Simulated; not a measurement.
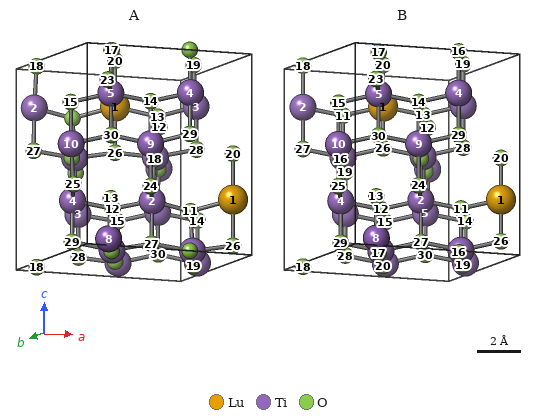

Two geometries of a defect cell of composition LuTi₉O₂₀, drawn at one scale. One is the start of a relaxation, the other its converged end. The picture is a ball-and-stick view of the conventional cell (2 times the calculation's cell) (origin shifted), seen from a free direction. Lengths and directions refer to the drawn axes.

The calculation used an electronic-structure code, DFT PBEsol, scalar-relativistic, plane waves, PAW. Settings: plane-wave cutoff 420 eV; k-point mesh 2 × 2 × 2; occupations gaussian; smearing width 0.02 eV; mesh shifted by (0.5, 0.5, 0.5); collinear spin; atoms relaxed in a fixed cell; force threshold 0.03 eV/Å; at most 40 steps.

**Which geometry has the lower energy?**

Structure A is the relaxed one. The largest moves, 0.21 Å, are those of O atoms. Largest moves by element: O 0.21 Å, Ti 0.05 Å. Lu stays in place. The cell doesn't change. Among the contacts that change: Lu–O 1.983 → 2.189 Å, Lu–O 1.928 → 2.079 Å, O–Ti 1.983 → 1.915 Å, O–Ti 1.928 → 1.862 Å. Among the angles between lasting bonds that change: Ti–O–Ti 155.6° → 165.8°, O–Ti–O 77.8° → 86.1°, O–Ti–O 155.6° → 162.0°. The energy falls by 1.908 eV per cell of the calculation in 7 accepted moves (9 points after the start). The largest force component goes from 4.5 to 0.028 eV/Å. The line search rejected the trial step at point 3 of the run, counted from 0. 1 step only repeated the SCF at the same geometry.

Limits of the set-up: the k-point mesh is coarse for a cell with partly filled bands; the periodic images lie only 7.6 Å apart, so the values are limited by the cell's size.

Timing: the PBEsol relaxation behind this (30 atoms in its input) needed 2.8 min of wall time on 8 threads of Arm Neoverse V1, with a peak memory of 1.8 GiB. Command: `dft run input.yaml --threads 8 --pin off --max-ram 16384MiB --backend cpu --events-out ev --progress --plain --runs-dir out`. The host was shared with other jobs. The program was a development build.
